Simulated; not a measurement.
# MoSe₂: energy over volume and cell shape, part 3 of 4

A grid of calculations on MoSe₂ (P6_3/mmc, No. 194; 6 atoms in the cell), to see where the energy is lowest and how it rises around there.

DFT PBE+D3(BJ), scalar-relativistic, plane waves, PAW. The steps go on from the part before.

## Step 4: The relaxation

The COD entry's cell or inner coordinates are ideal or old and differ from later refinements, so a difference from it is no clean test against experiment.

File input.yaml:

```yaml
crystal:
  lattice:
    - [3.2776440032, 0.0, 0.0]
    - [-1.6388220016, 2.8385229713, 0.0]
    - [0.0, 0.0, 12.7173645958]
  atoms:
    - { symbol: Mo, position: [0.3333333333, 0.6666666667, 0.25] }
    - { symbol: Mo, position: [0.6666666667, 0.3333333333, 0.75] }
    - { symbol: Se, position: [0.3333333333, 0.6666666667, 0.6183831267] }
    - { symbol: Se, position: [0.6666666667, 0.3333333333, 0.1183831267] }
    - { symbol: Se, position: [0.3333333333, 0.6666666667, 0.8816168733] }
    - { symbol: Se, position: [0.6666666667, 0.3333333333, 0.3816168733] }
basis:
  ecutwfc: 420
kpoints:
  mp_grid: { grid: [9, 9, 2] }
hamiltonian:
  xc: pbe
  pseudopotentials: { kind: paw, paw: { folder: soft_1 } }
  dispersion: d3bj
scf:
  occupations: { method: gaussian, width: 0.02 }
output:
  forces: true
  stress: true
  eigenvalues: true
  write_density: true
  write_potential: true
  elf: true
  volumetric_format: npy
relax:
  adjacent_minimum: "off"
  f_tol: 0.005
  max_steps: 80
  cell: { stress_tol: 0.05 }
```

The run is started by

```sh
> dft run input.yaml --threads 2 --pin off --max-ram 4096MiB --backend cpu --events-out ev --progress --plain --runs-dir out
```

The program printed:

```text
Warning: RAYON_NUM_THREADS=2 ignored (pool sized by the plan → 2); use --threads N
Engine: dft, aarch64-unknown-linux-gnu
Pseudopotentials: kind: paw
Pseudopotential: Mo, paw, valence charge 14, recommended cutoff 420 eV (normal), <dir>
Pseudopotential: Se, paw, valence charge 16, recommended cutoff 420 eV (normal), <dir>
Functional definition: PBE
  parameter kappa = 0.804
  parameter beta = 0.06672455060314922
  exchange = pbe_x(kappa = kappa, mu = beta*pi^2/3)
  correlation = pbe_c(beta = beta)
Crystal: 6 atoms, lattice volume = 118.318 Å³
Basis set: ecut = 420 eV, 2347 PW (Γ), exchange–correlation on 48×48×180 points (8 copies of the dense FFT grid, shifted against one another)
Bands: 56, of which v1, the nominal top of the filled ones, is band 46 counted from 1 (45 counted from 0)
Symmetry: 24 space group operations
Space group: P63/mmc (ITA 194), of the structure as read, at distance tolerance 4.9e-5 Å
k-points: 24 of 162
Non-local potential: Mo, projectors of the file, l = 0: 3, l = 1: 2, l = 2: 2, l = 3: 1
Non-local potential: Se, projectors of the file, l = 0: 2, l = 1: 2, l = 2: 3, l = 3: 1
PAW form: soft (Blöchl's): semilocal exchange-correlation on the pseudo side does not see the compensation charge
PAW one-centre angular grid: Mo, 590 points (default); XC on 64 Gauss nodes
PAW one-centre angular grid: Se, 590 points (default); XC on 64 Gauss nodes
Initial density: superposition of atomic densities (chi_scale 0.1, normalization cell, long waves kept (reshape's long-wave potential 0.08 eV rms))
Initial wavefunctions: pseudopotential atomic-orbital guess
Functional: x = pbe(κ = 0.804, μ = 0.2195149727645171), c = pbe(β = 0.06672455060314922)
SCF iter   1: F=—  HF=-31796.685301 eV  |F-HF|=—  |Δ(HF+E_count)|=         —  Δρ=4.24e-2  dr2=5.68e0  ethr=3.10e-3  ⟨swp⟩=6.6  Hψ=4815  notcnv=0
preconditioner: auto → Resta (q_TF=auto, 2.616 Å⁻¹)  ε∞=6.5  [insulator: Δε(μ)=0.713 eV  Ē_g=8.732 eV  σ=0.020 eV  W_gap=1.00  n_scr=40 (ndim 8)  ℏωp=20.5 eV  f_vac=0.011  D(μ)=0.00/eV (n_scr^D=0)  ε∞_Penn≈6.5]
SCF iter   2: F=—  HF=-31795.698443 eV  |F-HF|=—  |Δ(HF+E_count)|=   9.87e-1  Δρ=2.69e-2  dr2=1.47e0  ethr=3.10e-3  ⟨swp⟩=2.0  Hψ=1858  notcnv=0  defer=47
SCF iter   3: F=—  HF=-31795.373739 eV  |F-HF|=—  |Δ(HF+E_count)|=   3.25e-1  Δρ=1.43e-2  dr2=7.40e-1  ethr=1.60e-3  ⟨swp⟩=2.4  Hψ=2083  notcnv=0  defer=48
SCF iter   4: F=—  HF=-31795.282173 eV  |F-HF|=—  |Δ(HF+E_count)|=   9.16e-2  Δρ=3.69e-3  dr2=1.90e-2  ethr=8.04e-4  ⟨swp⟩=2.0  Hψ=1715  notcnv=0  defer=48
SCF iter   5: F=—  HF=-31795.283723 eV  |F-HF|=—  |Δ(HF+E_count)|=   1.55e-3  Δρ=8.70e-4  dr2=2.61e-3  ethr=2.06e-5  ⟨swp⟩=2.2  Hψ=2429  notcnv=0  defer=48
SCF iter   6: F=—  HF=-31795.284276 eV  |F-HF|=—  |Δ(HF+E_count)|=   5.53e-4  Δρ=3.79e-4  dr2=2.03e-4  ethr=2.83e-6  ⟨swp⟩=2.0  Hψ=2513  notcnv=0  defer=48
SCF iter   7: F=—  HF=-31795.284279 eV  |F-HF|=—  |Δ(HF+E_count)|=   2.32e-6  Δρ=1.50e-4  dr2=5.75e-5  ethr=2.20e-7  ⟨swp⟩=2.0  Hψ=2352  notcnv=0  defer=48
SCF iter   8: F=—  HF=-31795.284284 eV  |F-HF|=—  |Δ(HF+E_count)|=   5.90e-6  Δρ=5.48e-5  dr2=2.56e-6  ethr=6.25e-8  ⟨swp⟩=2.0  Hψ=1678  notcnv=0  defer=48
SCF iter   9: F=—  HF=-31795.284291 eV  |F-HF|=—  |Δ(HF+E_count)|=   6.32e-6  Δρ=1.23e-5  dr2=1.38e-7  ethr=2.78e-9  ⟨swp⟩=2.1  Hψ=1729  notcnv=0  defer=48
SCF iter  10: F=-31795.284291 eV  HF=-31795.284291 eV  |F-HF|=9.56e-9  |Δ(HF+E_count)|=   1.96e-7  Δρ=4.01e-6  dr2=1.26e-8  ethr=1.09e-10  ⟨swp⟩=15.0  Hψ=9390  notcnv=0
SCF 1 converged in 10 iterations: F = -31795.284291 eV  dr2 = 1.26e-8
relax step   1: F+E_penalty+E_count = -31795.28429097 eV  Δ(F+E_penalty+E_count) = +0.000e0 eV  max|allowed force component| = 5.636e-3 eV/Å  Δτ_max = 0.0000 Å  P = -0.030 GPa  Ω = 118.318 Å³  (10 SCF iters, dr2 threshold 1.00e-7 eV, accepted)
Crystal: 6 atoms, lattice volume = 118.457 Å³
Initial density: handed on by an earlier stage of this run
Initial wavefunctions: those handed on with the density
iter 1 solved again at ethr=1.07e-7 eV; its pass at ethr=3.10e-3 eV (dr2=9.85e-5 eV) is discarded
SCF iter   1: F=—  HF=-31795.284310 eV  |F-HF|=—  |Δ(HF+E_count)|=         —  Δρ=3.16e-4  dr2=8.71e-5  ethr=1.07e-7  ⟨swp⟩=3.0  Hψ=6257  notcnv=0
preconditioner: auto → Resta (q_TF=auto, 2.616 Å⁻¹)  ε∞=6.6  [insulator: Δε(μ)=0.858 eV  Ē_g=8.641 eV  σ=0.020 eV  W_gap=1.00  n_scr=40 (ndim 8)  ℏωp=20.5 eV  f_vac=0.029  D(μ)=0.00/eV (n_scr^D=0)  ε∞_Penn≈6.6]
SCF iter   2: F=—  HF=-31795.284271 eV  |F-HF|=—  |Δ(HF+E_count)|=   3.91e-5  Δρ=1.57e-4  dr2=2.24e-5  ethr=9.47e-8  ⟨swp⟩=1.8  Hψ=1636  notcnv=0
SCF iter   3: F=—  HF=-31795.284268 eV  |F-HF|=—  |Δ(HF+E_count)|=   3.47e-6  Δρ=6.91e-5  dr2=8.76e-6  ethr=2.43e-8  ⟨swp⟩=3.0  Hψ=2422  notcnv=0
SCF iter   4: F=—  HF=-31795.284269 eV  |F-HF|=—  |Δ(HF+E_count)|=   1.37e-6  Δρ=2.84e-5  dr2=7.19e-7  ethr=9.52e-9  ⟨swp⟩=2.2  Hψ=1613  notcnv=0
SCF iter   5: F=—  HF=-31795.284269 eV  |F-HF|=—  |Δ(HF+E_count)|=   2.54e-7  Δρ=4.97e-6  dr2=5.65e-8  ethr=7.81e-10  ⟨swp⟩=2.4  Hψ=2120  notcnv=0
SCF iter   6: F=—  HF=-31795.284269 eV  |F-HF|=—  |Δ(HF+E_count)|=   9.14e-9  Δρ=3.30e-6  dr2=2.26e-8  ethr=6.14e-11  ⟨swp⟩=2.0  Hψ=2392  notcnv=0
SCF iter   7: F=-31795.284269 eV  HF=-31795.284269 eV  |F-HF|=1.30e-9  |Δ(HF+E_count)|=   1.76e-8  Δρ=7.82e-7  dr2=9.94e-10  ethr=7.85e-12  ⟨swp⟩=5.7  Hψ=7710  notcnv=0
SCF 2 converged in 7 iterations: F = -31795.284269 eV  dr2 = 9.94e-10
relax step   2: F+E_penalty+E_count = -31795.28426947 eV  Δ(F+E_penalty+E_count) = +2.151e-5 eV  max|allowed force component| = 8.615e-3 eV/Å  Δτ_max = 0.0033 Å  P = +0.043 GPa  Ω = 118.457 Å³  energy of the carried Pulay correction = -2.231e-5 eV  (7 SCF iters, dr2 threshold 7.23e-9 eV, accepted)
Crystal: 6 atoms, lattice volume = 118.374 Å³
iter 1 solved again at ethr=3.02e-8 eV; its pass at ethr=3.10e-3 eV (dr2=2.78e-5 eV) is discarded
SCF iter   1: F=—  HF=-31795.284345 eV  |F-HF|=—  |Δ(HF+E_count)|=         —  Δρ=1.70e-4  dr2=2.43e-5  ethr=3.02e-8  ⟨swp⟩=3.2  Hψ=5871  notcnv=0
preconditioner: auto → Resta (q_TF=auto, 2.616 Å⁻¹)  ε∞=6.6  [insulator: Δε(μ)=0.851 eV  Ē_g=8.641 eV  σ=0.020 eV  W_gap=1.00  n_scr=40 (ndim 8)  ℏωp=20.5 eV  f_vac=0.028  D(μ)=0.00/eV (n_scr^D=0)  ε∞_Penn≈6.6]
SCF iter   2: F=—  HF=-31795.284319 eV  |F-HF|=—  |Δ(HF+E_count)|=   2.51e-5  Δρ=8.45e-5  dr2=6.66e-6  ethr=2.64e-8  ⟨swp⟩=2.0  Hψ=1725  notcnv=0
SCF iter   3: F=—  HF=-31795.284316 eV  |F-HF|=—  |Δ(HF+E_count)|=   3.61e-6  Δρ=3.60e-5  dr2=2.84e-6  ethr=7.24e-9  ⟨swp⟩=2.6  Hψ=2306  notcnv=0
SCF iter   4: F=—  HF=-31795.284316 eV  |F-HF|=—  |Δ(HF+E_count)|=   1.70e-7  Δρ=1.59e-5  dr2=2.33e-7  ethr=3.09e-9  ⟨swp⟩=2.0  Hψ=1434  notcnv=0
SCF iter   5: F=—  HF=-31795.284316 eV  |F-HF|=—  |Δ(HF+E_count)|=   8.14e-8  Δρ=2.81e-6  dr2=1.88e-8  ethr=2.53e-10  ⟨swp⟩=2.7  Hψ=2531  notcnv=0
SCF iter   6: F=-31795.284316 eV  HF=-31795.284316 eV  |F-HF|=2.31e-9  |Δ(HF+E_count)|=  6.95e-10  Δρ=1.86e-6  dr2=7.21e-9  ethr=9.10e-12  ⟨swp⟩=7.0  Hψ=7770  notcnv=0
SCF 3 converged in 6 iterations: F = -31795.284316 eV  dr2 = 7.21e-9
relax step   3: F+E_penalty+E_count = -31795.28431572 eV  Δ(F+E_penalty+E_count) = -4.626e-5 eV  max|allowed force component| = 1.181e-3 eV/Å  Δτ_max = 0.0019 Å  P = +0.004 GPa  Ω = 118.374 Å³  energy of the carried Pulay correction = -9.013e-6 eV  (6 SCF iters, dr2 threshold 8.37e-9 eV, accepted)
Initial wavefunctions: pseudopotential atomic-orbital guess (no wavefunctions were taken with the density)
iter 1 solved again at ethr=7.86e-8 eV; its pass at ethr=3.10e-3 eV (dr2=7.23e-5 eV) is discarded
SCF iter   1: F=—  HF=-31795.284318 eV  |F-HF|=—  |Δ(HF+E_count)|=         —  Δρ=5.39e-5  dr2=7.80e-8  ethr=7.86e-8  ⟨swp⟩=3.8  Hψ=8711  notcnv=0
preconditioner: auto → Resta (q_TF=auto, 2.616 Å⁻¹)  ε∞=6.6  [insulator: Δε(μ)=0.851 eV  Ē_g=8.640 eV  σ=0.020 eV  W_gap=1.00  n_scr=40 (ndim 8)  ℏωp=20.5 eV  f_vac=0.028  D(μ)=0.00/eV (n_scr^D=0)  ε∞_Penn≈6.6]
SCF iter   2: F=—  HF=-31795.284321 eV  |F-HF|=—  |Δ(HF+E_count)|=   3.29e-6  Δρ=2.74e-5  dr2=2.25e-8  ethr=8.48e-11  ⟨swp⟩=2.2  Hψ=2281  notcnv=0
SCF iter   3: F=—  HF=-31795.284331 eV  |F-HF|=—  |Δ(HF+E_count)|=   9.95e-6  Δρ=1.88e-6  dr2=8.28e-9  ethr=2.44e-11  ⟨swp⟩=2.0  Hψ=1754  notcnv=0
SCF iter   4: F=—  HF=-31795.284331 eV  |F-HF|=—  |Δ(HF+E_count)|=   6.21e-9  Δρ=5.84e-7  dr2=2.76e-10  ethr=9.00e-12  ⟨swp⟩=2.2  Hψ=1498  notcnv=0
SCF iter   5: F=—  HF=-31795.284331 eV  |F-HF|=—  |Δ(HF+E_count)|=   2.48e-9  Δρ=2.16e-7  dr2=8.73e-11  ethr=1.00e-12  ⟨swp⟩=6.0  Hψ=6165  notcnv=0
SCF iter   6: F=-31795.284331 eV  HF=-31795.284331 eV  |F-HF|=7.28e-12  |Δ(HF+E_count)|=  1.93e-10  Δρ=4.81e-8  dr2=7.46e-12  ethr=1.00e-12  ⟨swp⟩=5.7  Hψ=5417  notcnv=0
SCF 4 converged in 6 iterations: F = -31795.284331 eV  dr2 = 7.46e-12
relax step   4: F+E_penalty+E_count = -31795.28433112 eV  Δ(F+E_penalty+E_count) = -1.540e-5 eV  max|allowed force component| = 1.194e-3 eV/Å  Δτ_max = 0.0000 Å  P = +0.004 GPa  Ω = 118.374 Å³  stress off target by 8.60e-3 GPa  SCF on the basis re-selected at this cell (its energy is not comparable with the rows above)  (6 SCF iters)
basis re-selected at this cell: Δ(F+E_penalty+E_count) = -1.540e-5 eV, ΔP = +0.000 GPa vs the last step (what re-selecting the basis moved, of the pressure what is left beyond the Pulay correction that the steps carried, after the strain that the cell walked since its last selection, with what the two solves' SCF thresholds leave and, on support functions, any second-order correction that the steps lacked; it is no measure of the basis error at this ecutwfc). This SCF's stress stands 8.60e-3 GPa from its target on what of the cell is left free (relax.cell.stress_tol is 5.00e-2 GPa) and its largest allowed force component is 1.19e-3 eV/Å (relax.f_tol is 5.00e-3 eV/Å): within both
SCF converged after 6 iterations
Free energy (F): -31795.284331 eV
Harris-Foulkes:  -31795.284331 eV  (|F-HF|=7.28e-12)
Internal energy: -31795.284331 eV  (E = F + TS)
E sigma→0 (E₀):  -31795.284331 eV
Fermi energy:    12.931760 eV
--- Per-component energies (eV) ---
  E_band       = -1624.454485
  E_kinetic    = 1290.703927
  E_local      = -12327.001429  (includes V_loc(G=0)·N_el)
  E_nonlocal   = -1119.743468
  E_hartree    = 6203.597909
  E_xc         = -695.317552
  E_vxc        = -804.377509  (∫ρ·V_xc dr)
  E_paw        = -14943.734648  (= ΣΔE_a)
  E_vpaw       = -1071.230199  (= ΣTr[D̂ρ^β])
  E_aug_tail   = -0.001459  (compensation charges beyond the density's cutoff)
  E_ewald      = -10200.910959
  E_disp       = -2.876653  (pairwise vdW)
  E_smearing   = -0.000000  (= −TS)
  E_closure    = 0.000000  (closes the sum)
  Σ components = -31795.284331   (vs F -31795.284331, Δ=0.00e0)
--- Forces (eV/Å), atoms counted from 1 ---
  atom   1  Mo    -0.00000000    -0.00000000    -0.00000000
  atom   2  Mo    -0.00000000     0.00000000     0.00000000
  atom   3  Se     0.00000000    -0.00000000     0.00119352
  atom   4  Se     0.00000000     0.00000000     0.00119352
  atom   5  Se     0.00000000    -0.00000000    -0.00119352
  atom   6  Se    -0.00000000     0.00000000    -0.00119352
  max |Σ_I F_I| component: 1.62e-17 eV/Å
--- Stress (GPa, compression-positive) ---
        0.008604       0.000000      -0.000000
        0.000000       0.008604       0.000000
       -0.000000       0.000000      -0.004828
  P = ⅓ Tr σ = 0.0041 GPa (0.041 kbar)
--- Band table (eV; the first three rows and the last of 24) ---
  k-point 0: bands = ["-48.6913", "-48.6913", "-35.3117", "-35.3117", "-35.3116", "-35.3116", "-35.3113", "-35.3113", "-35.3113", "-35.3113", "-35.2765", "-35.2765", "-35.2760", "-35.2760", "-35.2755", "-35.2755", "-35.2751", "-35.2751", "-35.2628", "-35.2624", "-35.2608", "-35.2604", "-22.8556", "-22.8555", "-22.6534", "-22.6534", "-22.6534", "-22.6534", "-2.4332", "-2.0611", "-1.5260", "-0.9783", "5.9052", "7.2181", "8.9444", "9.9877", "9.9877", "10.0085", "10.0085", "10.9674", "10.9674", "11.0292", "11.0292", "11.3163", "11.8226", "12.5067", "14.9731", "14.9731", "15.0617", "15.0617", "15.1139", "15.1139", "15.3682", "15.3682", "17.8755", "18.3807"]
  k-point 1: bands = ["-48.6913", "-48.6913", "-35.3116", "-35.3116", "-35.3116", "-35.3116", "-35.3113", "-35.3113", "-35.3113", "-35.3113", "-35.2763", "-35.2763", "-35.2763", "-35.2763", "-35.2753", "-35.2753", "-35.2753", "-35.2753", "-35.2627", "-35.2627", "-35.2606", "-35.2606", "-22.8556", "-22.8556", "-22.6534", "-22.6534", "-22.6534", "-22.6534", "-2.2928", "-2.2928", "-1.2092", "-1.2092", "6.4164", "6.4164", "9.9978", "9.9978", "9.9978", "9.9978", "10.0857", "10.0857", "10.9984", "10.9984", "10.9984", "10.9984", "12.3435", "12.3435", "14.9902", "14.9902", "14.9902", "14.9902", "15.2677", "15.2677", "15.2677", "15.2677", "18.1675", "18.1675"]
  k-point 2: bands = ["-48.6884", "-48.6884", "-35.3116", "-35.3115", "-35.3114", "-35.3113", "-35.3111", "-35.3111", "-35.3108", "-35.3107", "-35.2766", "-35.2765", "-35.2761", "-35.2761", "-35.2758", "-35.2756", "-35.2754", "-35.2751", "-35.2626", "-35.2622", "-35.2605", "-35.2602", "-22.8484", "-22.8484", "-22.6863", "-22.6863", "-22.6609", "-22.6609", "-2.2584", "-1.8913", "-1.4178", "-0.8936", "6.1169", "7.4245", "8.7606", "9.5395", "9.5892", "10.1520", "10.1876", "10.3304", "10.6870", "10.7624", "10.9863", "11.3574", "11.9369", "12.1926", "14.5847", "14.6316", "14.7394", "14.8208", "14.8367", "15.1437", "15.1714", "15.3485", "18.7500", "19.1921"]
  k-point 23: bands = ["-48.6632", "-48.6632", "-35.3095", "-35.3095", "-35.3087", "-35.3087", "-35.3085", "-35.3085", "-35.3084", "-35.3084", "-35.2780", "-35.2780", "-35.2772", "-35.2772", "-35.2765", "-35.2765", "-35.2759", "-35.2759", "-35.2603", "-35.2603", "-35.2580", "-35.2580", "-22.8617", "-22.8617", "-22.8278", "-22.8278", "-22.7866", "-22.7866", "-0.1213", "-0.1213", "-0.0618", "-0.0618", "6.9371", "6.9371", "7.4081", "7.4081", "8.0457", "8.0457", "8.3064", "8.3064", "9.3615", "9.3615", "9.8758", "9.8758", "12.0734", "12.0734", "13.6829", "13.6829", "14.5605", "14.5605", "15.2172", "15.2172", "16.4296", "16.4296", "18.8205", "18.8205"]
--- Relaxed structure (3 steps of the walk, 3 accepted, 1 SCFs on fresh bases) ---
  F+E_penalty+E_count = -31795.28433112 eV   max|allowed force component| = 1.194e-3 eV/Å   (the final SCF, on the basis selected at the relaxed cell)
  cell:  # Å, volume = 118.3742 Å³
    - [3.27671752043692, 0.0, 0.0]
    - [-1.63835876021846, 2.837720613723928, 0.0]
    - [0.0, 0.0, 12.730586732290675]
  atoms:
    - { symbol: Mo, position: [0.33333333333333337, 0.6666666666666667, 0.25] }
    - { symbol: Mo, position: [0.6666666666666665, 0.33333333333333337, 0.75] }
    - { symbol: Se, position: [0.33333333333333337, 0.6666666666666667, 0.6184997402872042] }
    - { symbol: Se, position: [0.6666666666666665, 0.33333333333333337, 0.11849974028720422] }
    - { symbol: Se, position: [0.33333333333333337, 0.6666666666666667, 0.8815002597127958] }
    - { symbol: Se, position: [0.6666666666666665, 0.33333333333333337, 0.3815002597127957] }
```

Wall time 39 s (2 threads of Arm Neoverse N1, shared host); peak memory 0.48 GiB.

Relaxation path:

```
step  energy from step 1 (eV/cell)  largest force component (eV/Å)  pressure (GPa)  volume (Å³)
   1                        0.0000                          0.0056           -0.03       118.32
   2                        0.0000                          0.0086            0.04       118.46
   3                        0.0000                          0.0012            0.00       118.37
   4                        0.0000                          0.0012            0.00       118.37
```

Step 1 is the start. Step 4 repeats the geometry before it on a plane-wave basis chosen anew for that cell, so its energy need not be comparable with the rows above.

|  | before | after | change |
| --- | --- | --- | --- |
| a (Å) | 3.278 | 3.277 | 0.0 % |
| b (Å) | 3.278 | 3.277 | 0.0 % |
| c (Å) | 12.717 | 12.731 | +0.1 % |
| volume (Å³/atom) | 19.72 | 19.73 | 0.0 % |
| shortest distance (Å) | 2.526 | 2.526 | 0.0 % |
| space group (0.01 Å) | P6_3/mmc | P6_3/mmc | same |

Forces and stress were held to the start's 24 operations: a distortion of lower symmetry was not tested.

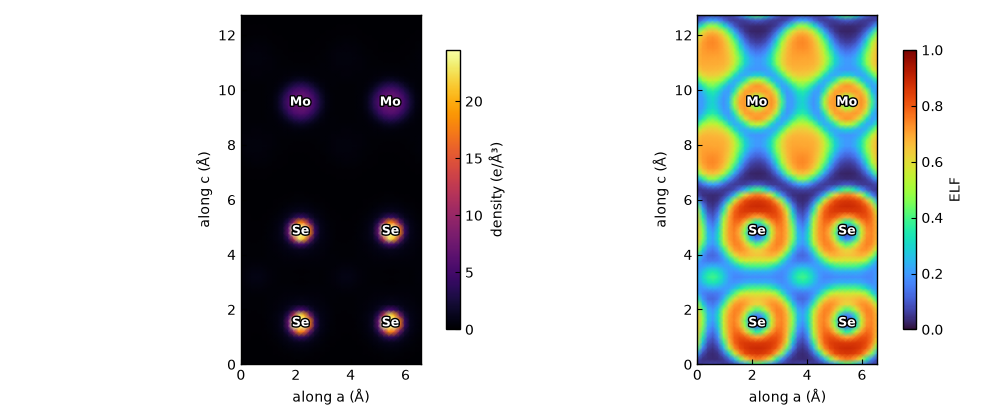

Density (left) and ELF (right) in a lattice plane of the grid's cell (edges 3.28 and 12.73 Å, at 0.333 of the third edge), which holds Mo and Se. Only atoms in the plane are labelled; the density scale stops at 24.49 e/Å³. Both are smooth fields of the valence electrons: close to the nuclei they are not physical.

Outside the cores ELF peaks at 0.89 beside Se, off the lines to its neighbours, 0.9 Å from Se; 0.78 on the Se–Mo line, 0.9 Å from Se.

## Step 5: Reference cell

File input.yaml:

```yaml
crystal:
  lattice:
    - [3.2767175204, 0.0, 0.0]
    - [-1.6383587602, 2.8377206137, 0.0]
    - [0.0, 0.0, 12.7305867323]
  atoms:
    - { symbol: Mo, position: [0.3333333333, 0.6666666667, 0.25] }
    - { symbol: Mo, position: [0.6666666667, 0.3333333333, 0.75] }
    - { symbol: Se, position: [0.3333333333, 0.6666666667, 0.6184997403] }
    - { symbol: Se, position: [0.6666666667, 0.3333333333, 0.1184997403] }
    - { symbol: Se, position: [0.3333333333, 0.6666666667, 0.8815002597] }
    - { symbol: Se, position: [0.6666666667, 0.3333333333, 0.3815002597] }
basis:
  ecutwfc: 420
kpoints:
  mp_grid: { grid: [12, 12, 4] }
hamiltonian:
  xc: pbe
  pseudopotentials: { kind: paw, paw: { folder: soft_1 } }
  dispersion: d3bj
scf:
  occupations: { method: gaussian, width: 0.05 }
output:
  forces: true
  stress: true
  eigenvalues: true
```

The run is started by

```sh
> dft run input.yaml --threads 2 --pin off --max-ram 4096MiB --backend cpu --events-out ev --progress --plain --runs-dir out
```

The program printed, cut to the lines that bear on the results:

```text
Warning: RAYON_NUM_THREADS=2 ignored (pool sized by the plan → 2); use --threads N
[...]
[... 4 set-up lines as earlier in the session ...]
[...]
Crystal: 6 atoms, lattice volume = 118.374 Å³
[...]
  atom   3  Se     0.00000000    -0.00000000     0.00084922
  atom   4  Se    -0.00000000     0.00000000     0.00084922
  atom   5  Se     0.00000000    -0.00000000    -0.00084922
  atom   6  Se     0.00000000     0.00000000    -0.00084922
[...]
--- Stress (GPa, compression-positive) ---
        0.007713       0.000000       0.000000
       -0.000000       0.007713      -0.000000
        0.000000      -0.000000      -0.013230
  P = ⅓ Tr σ = 0.0007 GPa (0.007 kbar)
--- Band table (eV; the first three rows and the last of 57) ---
[...]
```

Run time: 23 s. Hardware: 2 threads of Arm Neoverse N1, shared host; peak memory 0.57 GiB.

## Step 6: Setting up the map

The energy is mapped over volume and the cell's shape.

- volume per atom: 7 values from 18.15 to 21.31 Å³
- c/a of the conventional cell: 7 values from 3.586 to 4.210

Nothing else is relaxed (fractional coordinates fixed). Energies count from the relaxed crystal. Points are written as (first, second).

Of the runs on the grid, 8 are shown in the steps below; the others differ only in the two coordinates.

## Step 7: Grid point (18.15 Å³, 3.586)

Edit input.yaml of step 5 so:

```diff
@@ -2,5 +2,5 @@
   lattice:
-    - [3.2767175204, 0.0, 0.0]
-    - [-1.6383587602, 2.8377206137, 0.0]
-    - [0.0, 0.0, 12.7305867323]
+    - [3.2732439276, 0.0, 0.0]
+    - [-1.6366219638, 2.8347123941, 0.0]
+    - [0.0, 0.0, 11.7371980756]
   atoms:
```

The run is started by

```sh
> dft run input.yaml --threads 2 --pin off --max-ram 4096MiB --backend cpu --events-out ev --progress --plain --runs-dir out
```

The program printed, cut to the lines that bear on the results:

```text
Warning: RAYON_NUM_THREADS=2 ignored (pool sized by the plan → 2); use --threads N
[...]
[... 4 set-up lines as earlier in the session ...]
[...]
Crystal: 6 atoms, lattice volume = 108.906 Å³
[...]
  atom   3  Se    -0.00000000    -0.00000000    -2.34893957
  atom   4  Se    -0.00000000     0.00000000    -2.34893957
  atom   5  Se     0.00000000    -0.00000000     2.34893957
  atom   6  Se    -0.00000000     0.00000000     2.34893957
[...]
--- Stress (GPa, compression-positive) ---
        9.698756      -0.000000       0.000000
       -0.000000       9.698756       0.000000
        0.000000       0.000000      26.183099
  P = ⅓ Tr σ = 15.1935 GPa (151.935 kbar)
--- Band table (eV; the first three rows and the last of 57) ---
[...]
```

Wall time 20 s (2 threads of Arm Neoverse N1, shared host); peak memory 0.55 GiB.

On the map this point reads 118 meV/atom.

(Continued in part 4 of 4.)
